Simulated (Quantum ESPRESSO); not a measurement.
# Band-structure run, with input and output: HgS (part 2 of 2)

HgS (Fm-3m, 2 atoms in the cell); Kohn-Sham DFT of a periodic cell, BP86, PseudoDojo 0.4.1 SR PBE standard, no spin polarisation (Quantum ESPRESSO 7.5); cutoff 897.98 eV, 8×8×8 k-mesh, fermi-dirac of 0.05 eV. The structure derives from a Materials Project entry.

Geometry of the input (Å; fractional positions):
```
0.0000  2.7908  2.7908
2.7908  0.0000  2.7908
2.7908  2.7908  0.0000
Hg 0.0000  0.0000  0.0000
S  0.5000  0.5000  0.5000
```

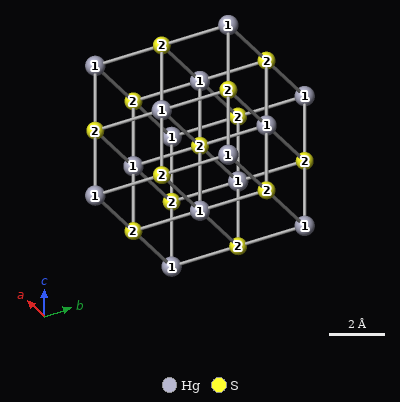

Fig. 1: The structure (ball-and-stick view of the cell 4 times as large as that of the calculation, set on its symmetry axes, seen at an oblique angle; atoms are numbered from 1 in the order of the input).

## Log, continued
```
  -104.1754 -52.4663 -52.4661 -52.4661  -2.8389   3.9133   3.9133   3.9682
     4.0514   4.0514   7.4553   9.1335   9.1335  10.7982  18.1288  19.0717
    19.0717  20.5381  20.5381  20.7618

          k = 0.1768 0.1768-0.1768 (  2656 PWs)   bands (ev):

  -104.1754 -52.4669 -52.4662 -52.4662  -2.4866   3.7035   3.7035   3.7874
     4.1625   4.1625   6.1637   9.5892   9.5892  12.2914  16.2581  17.4710
    17.4710  20.7084  20.9944  20.9944

          k = 0.2652 0.2652-0.2652 (  2659 PWs)   bands (ev):

  -104.1754 -52.4675 -52.4663 -52.4663  -2.0636   3.3785   3.5158   3.5158
     4.2777   4.2777   5.4924  10.0741  10.0741  13.2051  15.0992  16.2404
    16.2404  21.4543  21.7896  21.7896

          k =-0.3536-0.3536 0.3536 (  2638 PWs)   bands (ev):

  -104.1754 -52.4677 -52.4663 -52.4663  -1.8568   3.1176   3.4432   3.4432
     4.3267   4.3267   5.3345  10.2933  10.2933  13.3852  14.8271  15.7702
    15.7702  22.2683  22.2683  22.4997

          k = 0.1768 0.0000 0.0000 (  2689 PWs)   bands (ev):

  -104.1754 -52.4663 -52.4662 -52.4662  -2.8015   3.7922   3.9696   4.0331
     4.0416   4.0416   7.6192   8.8360   8.8360  11.2888  17.8366  18.7119
    19.0561  19.0561  22.4620  22.4626

          k = 0.2652 0.0884-0.0884 (  2658 PWs)   bands (ev):

  -104.1754 -52.4667 -52.4663 -52.4662  -2.5415   3.5925   3.9026   3.9038
     4.1049   4.1730   6.6540   8.9108   9.2023  12.3460  16.1132  17.6164
    18.3951  19.5807  22.1300  22.1692

          k = 0.3536 0.1768-0.1768 (  2673 PWs)   bands (ev):

  -104.1754 -52.4673 -52.4664 -52.4664  -2.1649   3.4275   3.6940   3.7202
     4.2077   4.2933   5.7522   9.3014   9.6285  12.9098  14.9695  17.0470
    17.3238  20.3269  22.3836  22.4528

          k =-0.2652-0.4419 0.4419 (  2652 PWs)   bands (ev):

  -104.1754 -52.4676 -52.4665 -52.4664  -1.8908   3.2927   3.5297   3.5582
     4.3038   4.3373   5.3882   9.5574   9.8312  13.2256  14.3863  16.4391
    17.0231  21.3211  22.4505  23.4714

          k =-0.1768-0.3536 0.3536 (  2654 PWs)   bands (ev):

  -104.1754 -52.4676 -52.4665 -52.4663  -1.9454   3.2876   3.4842   3.6697
     4.2836   4.3324   5.4722   9.1335  10.2116  13.7741  14.1185  16.1346
    17.0671  21.5361  21.9946  23.0511

          k =-0.0884-0.2652 0.2652 (  2657 PWs)   bands (ev):

  -104.1754 -52.4671 -52.4664 -52.4662  -2.2797   3.5222   3.5706   3.8481
     4.1724   4.2723   5.9883   8.7402  10.1393  13.1637  15.2360  16.6858
    17.2156  20.5610  21.9399  22.4859

          k = 0.0000-0.1768 0.1768 (  2643 PWs)   bands (ev):

  -104.1754 -52.4666 -52.4663 -52.4661  -2.6400   3.7445   3.7938   3.9397
     4.0764   4.1554   6.8031   8.7076   9.6678  11.9337  17.0116  17.7151
    17.9801  20.0022  21.5782  21.9576

          k = 0.3536 0.0000 0.0000 (  2650 PWs)   bands (ev):

  -104.1754 -52.4669 -52.4664 -52.4664  -2.4235   3.5305   3.8820   4.0922
     4.1583   4.1583   7.0125   8.4723   8.4723  11.9494  16.2211  17.7082
    18.9655  18.9655  23.3084  24.3136

          k = 0.4419 0.0884-0.0884 (  2656 PWs)   bands (ev):

  -104.1754 -52.4672 -52.4666 -52.4665  -2.1906   3.6002   3.8331   3.9664
     4.2436   4.3057   6.3268   8.4701   8.6013  11.2066  16.5381  17.3833
    18.7561  19.7403  23.3621  24.0141

          k =-0.1768-0.5303 0.5303 (  2654 PWs)   bands (ev):

  -104.1754 -52.4675 -52.4668 -52.4665  -1.9657   3.6722   3.7638   3.8274
     4.3430   4.3651   5.6460   8.2652   8.9031  11.4507  16.0173  17.7804
    17.9744  20.6465  22.9512  24.1934

          k =-0.0884-0.4419 0.4419 (  2654 PWs)   bands (ev):

  -104.1754 -52.4674 -52.4669 -52.4665  -1.8914   3.4797   3.5987   3.9138
     4.3215   4.4026   5.6555   7.7331   9.5791  12.3500  15.5017  17.1225
    17.5955  21.6464  21.7363  24.1267

          k = 0.0000-0.3536 0.3536 (  2650 PWs)   bands (ev):

  -104.1754 -52.4673 -52.4668 -52.4663  -2.0277   3.3851   3.5304   3.9039
     4.2352   4.3746   5.9376   7.8315  10.1348  13.3959  14.8230  16.5601
    17.1440  20.8301  23.0197  24.1680

          k = 0.5303 0.0000 0.0000 (  2658 PWs)   bands (ev):

  -104.1754 -52.4674 -52.4667 -52.4667  -2.1354   3.7954   3.9965   4.1520
     4.3335   4.3335   6.6526   7.9822   7.9822   9.6024  17.1363  18.1438
    19.8396  19.8396  24.0018  24.6923

          k =-0.0884-0.6187 0.6187 (  2658 PWs)   bands (ev):

  -104.1754 -52.4675 -52.4668 -52.4667  -2.0323   3.7793   4.0460   4.2471
     4.4024   4.6167   6.1485   7.2645   8.0800   9.7336  16.9422  18.5274
    19.7061  20.4384  23.6100  24.3097

          k = 0.0000-0.5303 0.5303 (  2624 PWs)   bands (ev):

  -104.1754 -52.4674 -52.4671 -52.4666  -1.9321   3.7288   3.8170   4.1317
     4.3774   4.6291   6.1280   6.5998   8.7140  10.9672  16.5880  18.1842
    18.5544  20.5671  22.4422  24.8951

          k =-0.7071 0.0000 0.0000 (  2650 PWs)   bands (ev):

  -104.1754 -52.4676 -52.4667 -52.4667  -2.0578   3.7598   4.1769   4.4310
     4.4310   4.9986   5.8896   7.7410   7.7410   8.4765  16.9535  19.1515
    20.6545  20.6545  23.9748  24.5149

          k = 0.3536 0.1768 0.0000 (  2653 PWs)   bands (ev):

  -104.1754 -52.4670 -52.4665 -52.4663  -2.2884   3.4844   3.7800   3.8816
     4.1778   4.2823   6.3073   8.3072   9.5796  12.5518  15.5822  17.2322
    17.7920  19.9188  22.8852  23.6851

          k =-0.2652-0.4419 0.6187 (  2658 PWs)   bands (ev):

  -104.1754 -52.4674 -52.4667 -52.4664  -2.0089   3.4741   3.6176   3.8407
     4.2701   4.3672   5.7733   8.2421   9.5242  12.6137  15.2314  17.2525
    17.3507  20.7704  23.0478  23.6046

          k =-0.1768-0.3536 0.5303 (  2660 PWs)   bands (ev):

  -104.1754 -52.4675 -52.4668 -52.4665  -1.8837   3.4411   3.6614   3.7652
     4.3407   4.3639   5.4908   8.4780   9.1911  12.7826  14.9319  17.1345
    17.5811  21.7432  21.9864  23.8926

          k =-0.1768-0.5303 0.7071 (  2664 PWs)   bands (ev):

  -104.1754 -52.4674 -52.4668 -52.4666  -2.0424   3.8244   3.8306   3.9027
     4.3381   4.4307   6.1539   7.7897   8.3267  10.9374  17.0802  17.0928
    18.8315  20.5107  23.5847  24.6294

          k =-0.0884-0.4419 0.6187 (  2649 PWs)   bands (ev):

  -104.1754 -52.4674 -52.4670 -52.4667  -1.9256   3.6634   3.8439   4.0024
     4.3904   4.6020   5.9149   7.3487   8.0669  11.7763  16.3702  17.5555
    18.1440  21.3670  22.7676  24.2466

          k = 0.0000-0.3536 0.5303 (  2648 PWs)   bands (ev):

  -104.1754 -52.4673 -52.4671 -52.4666  -1.9091   3.5391   3.7530   3.9380
     4.3491   4.4978   5.9514   7.2529   8.7679  12.4935  15.6329  17.4320
    17.7209  21.5796  22.0814  24.8281

          k =-0.7071 0.1768 0.0000 (  2648 PWs)   bands (ev):

  -104.1754 -52.4675 -52.4669 -52.4668  -1.9861   3.8002   3.9284   4.2262
     4.4311   4.8819   6.2719   6.8351   7.5392  10.4564  17.0217  18.5738
    18.5939  21.3088  23.5149  23.9492

          k =-0.7071 0.3536 0.0000 (  2656 PWs)   bands (ev):

  -104.1754 -52.4672 -52.4672 -52.4668  -1.9099   3.6359   3.9494   3.9494
     4.4312   4.8165   6.5656   6.9764   6.9764  12.2862  16.4699  17.5688
    17.5688  22.5671  22.5671  23.9241

     the Fermi energy is    10.1847 ev

!    total energy              =    -355.65387102 Ry
     estimated scf accuracy    <          1.1E-11 Ry
     smearing contrib. (-TS)   =      -0.00065341 Ry
     internal energy E=F+TS    =    -355.65321761 Ry

     The total energy is F=E-TS. E is the sum of the following terms:
     one-electron contribution =    -173.26101311 Ry
     hartree contribution      =      93.77375522 Ry
     xc contribution           =     -61.84766225 Ry
     ewald contribution        =    -214.31829748 Ry

     convergence has been achieved in   9 iterations

     Forces acting on atoms (cartesian axes, Ry/au):

     atom    1 type  1   force =    -0.00000000    0.00000000    0.00000000
     atom    2 type  2   force =     0.00000000   -0.00000000   -0.00000000

     Total force =     0.000000     Total SCF correction =     0.000000

     Computing stress (Cartesian axis) and pressure

          total   stress  (Ry/bohr**3)                   (kbar)     P=       -0.85
  -0.00000579  -0.00000000  -0.00000000           -0.85       -0.00       -0.00
  -0.00000000  -0.00000579  -0.00000000           -0.00       -0.85       -0.00
  -0.00000000  -0.00000000  -0.00000579           -0.00       -0.00       -0.85

=------------------------------------------------------------------------------=
   JOB DONE.
=------------------------------------------------------------------------------=
```

## File pp_density.out
```
This program is part of the open-source Quantum ESPRESSO suite
     for quantum simulation of materials; please cite
         "P. Giannozzi et al., J. Phys.:Condens. Matter 21 395502 (2009);
         "P. Giannozzi et al., J. Phys.:Condens. Matter 29 465901 (2017);
         "P. Giannozzi et al., J. Chem. Phys. 152 154105 (2020);
          URL
     in publications or presentations arising from this work. More details at

     ./tmp/pwscf.save/

     IMPORTANT: XC functional enforced from input :
     Exchange-correlation= BP
                           (   1   1   1   1   0   0   0)
     Any further DFT definition will be discarded
     Please, verify this is what you really want

     G-vector sticks info
     --------------------
     sticks:   dense  smooth     PW     G-vecs:    dense   smooth      PW
     Sum        1015    1015    301                21187    21187    3479

     Using Slab Decomposition

     Calling punch_plot, plot_num =   0
     Writing data to file  density.dat
     Reading data from file  density.dat

     Writing data to be plotted to file density.cube
     Plot Type: 3D                     Output format: Gaussian cube

=------------------------------------------------------------------------------=
   JOB DONE.
=------------------------------------------------------------------------------=
```

## File pp_potential.out
```
This program is part of the open-source Quantum ESPRESSO suite
     for quantum simulation of materials; please cite
         "P. Giannozzi et al., J. Phys.:Condens. Matter 21 395502 (2009);
         "P. Giannozzi et al., J. Phys.:Condens. Matter 29 465901 (2017);
         "P. Giannozzi et al., J. Chem. Phys. 152 154105 (2020);
          URL
     in publications or presentations arising from this work. More details at

     ./tmp/pwscf.save/

     IMPORTANT: XC functional enforced from input :
     Exchange-correlation= BP
                           (   1   1   1   1   0   0   0)
     Any further DFT definition will be discarded
     Please, verify this is what you really want

     G-vector sticks info
     --------------------
     sticks:   dense  smooth     PW     G-vecs:    dense   smooth      PW
     Sum        1015    1015    301                21187    21187    3479

     Using Slab Decomposition

     Calling punch_plot, plot_num =  11
     Writing data to file  potential.dat
     Reading data from file  potential.dat

     Writing data to be plotted to file potential.cube
     Plot Type: 3D                     Output format: Gaussian cube

=------------------------------------------------------------------------------=
   JOB DONE.
=------------------------------------------------------------------------------=
```

## File pp_elf.out
```
This program is part of the open-source Quantum ESPRESSO suite
     for quantum simulation of materials; please cite
         "P. Giannozzi et al., J. Phys.:Condens. Matter 21 395502 (2009);
         "P. Giannozzi et al., J. Phys.:Condens. Matter 29 465901 (2017);
         "P. Giannozzi et al., J. Chem. Phys. 152 154105 (2020);
          URL
     in publications or presentations arising from this work. More details at

     ./tmp/pwscf.save/

     IMPORTANT: XC functional enforced from input :
     Exchange-correlation= BP
                           (   1   1   1   1   0   0   0)
     Any further DFT definition will be discarded
     Please, verify this is what you really want

     G-vector sticks info
     --------------------
     sticks:   dense  smooth     PW     G-vecs:    dense   smooth      PW
     Sum        1015    1015    301                21187    21187    3479

     Using Slab Decomposition

     Calling punch_plot, plot_num =   8
     Message from routine do_elf_kin:
     elf/kin + US not fully implemented
     Writing data to file  elf.dat
     Reading data from file  elf.dat

     Writing data to be plotted to file elf.cube
     Plot Type: 3D                     Output format: Gaussian cube

=------------------------------------------------------------------------------=
   JOB DONE.
=------------------------------------------------------------------------------=
```

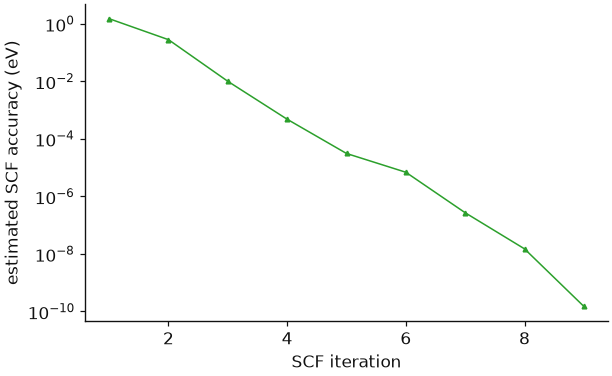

Fig. 2: Convergence of the self-consistent field: estimated SCF accuracy against the iteration. The field takes 9 iterations in all.

Cost: the BP86 band structure behind this (2 atoms in its input) took 48 s of wall time on one thread of Arm Neoverse V2. The host was shared, so the time is rough.
